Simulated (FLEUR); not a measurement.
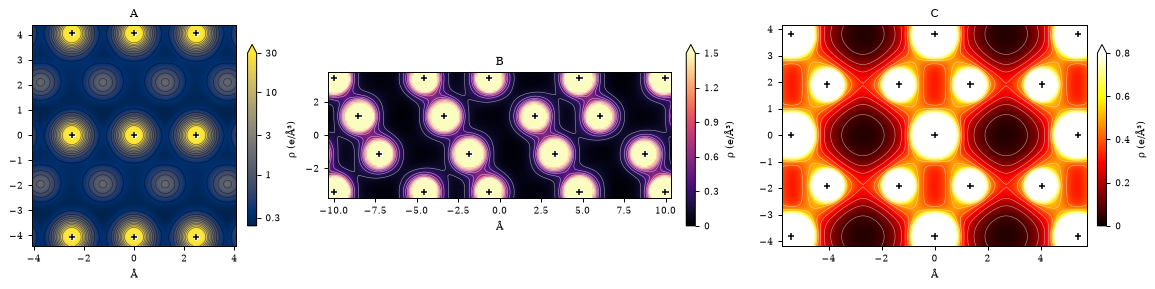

The total electron density of 3 systems, each on a plane through atoms (crosses mark nuclei in the plane).

All numbers below come from Kohn-Sham DFT of a periodic cell, PBEsol, all-electron in FLEUR MaX-R8.1 (later development tree).

System 1: Si2Ni, the (011) plane of the conventional cell. Space group Fm-3m; spin-polarised.

```yaml
crystal:
  lattice:
    - [5.40600, 0.00000, 0.00000]
    - [0.00000, 5.40600, 0.00000]
    - [0.00000, 0.00000, 5.40600]
  atoms:
    - { symbol: Ni, position: [0.00000, 0.00000, 0.00000] }
    - { symbol: Ni, position: [0.50000, 0.50000, 0.00000] }
    - { symbol: Ni, position: [0.50000, 0.00000, 0.50000] }
    - { symbol: Ni, position: [0.00000, 0.50000, 0.50000] }
    - { symbol: Si, position: [0.75000, 0.25000, 0.25000] }
    - { symbol: Si, position: [0.25000, 0.75000, 0.25000] }
    - { symbol: Si, position: [0.25000, 0.25000, 0.75000] }
    - { symbol: Si, position: [0.75000, 0.75000, 0.75000] }
    - { symbol: Si, position: [0.25000, 0.25000, 0.25000] }
    - { symbol: Si, position: [0.75000, 0.75000, 0.25000] }
    - { symbol: Si, position: [0.75000, 0.25000, 0.75000] }
    - { symbol: Si, position: [0.25000, 0.75000, 0.75000] }
```

System 2: Co, the (100) plane of the conventional cell. Space group P-3m1; a structure from a database of computed crystals, not necessarily the ambient phase; spin-polarised.

```yaml
crystal:
  lattice:
    - [2.48736, 0.00000, 0.00000]
    - [-1.24368, 2.15412, 0.00000]
    - [0.00000, 0.00000, 4.06329]
  atoms:
    - { symbol: Co, position: [0.33333, 0.66667, 0.74014] }
    - { symbol: Co, position: [0.66667, 0.33333, 0.25986] }
```

System 3: TePt, the (110) plane of the conventional cell. Space group R-3m.

> Which map belongs to which system?

Panel A is system 2, Co: the plane holds Co. Co–Co (2.49 Å): ρ at the midpoint is about 0.34 e/Å³. Panel B is system 3, TePt: the plane holds Pt and Te. Te–Pt (2.59 Å): ρ at the midpoint is about 0.56 e/Å³. Panel C is system 1, Si2Ni: the plane holds Ni and Si. Si–Ni (2.34 Å): ρ is about 0.47 e/Å³ halfway.

Wall times: PBEsol band structure (2 runs, 2 to 3 atoms), 1.8 to 5.1 min each; PBEsol single point (4 atoms), 36 min. They ran on one thread of Arm Neoverse V1 or Arm Neoverse V2. Launch command of the longest: `inpgen -f crystal.txt -profile fastHighL; fleur_MPI`. Each time covers all that its run computed. The hosts were shared with other jobs.
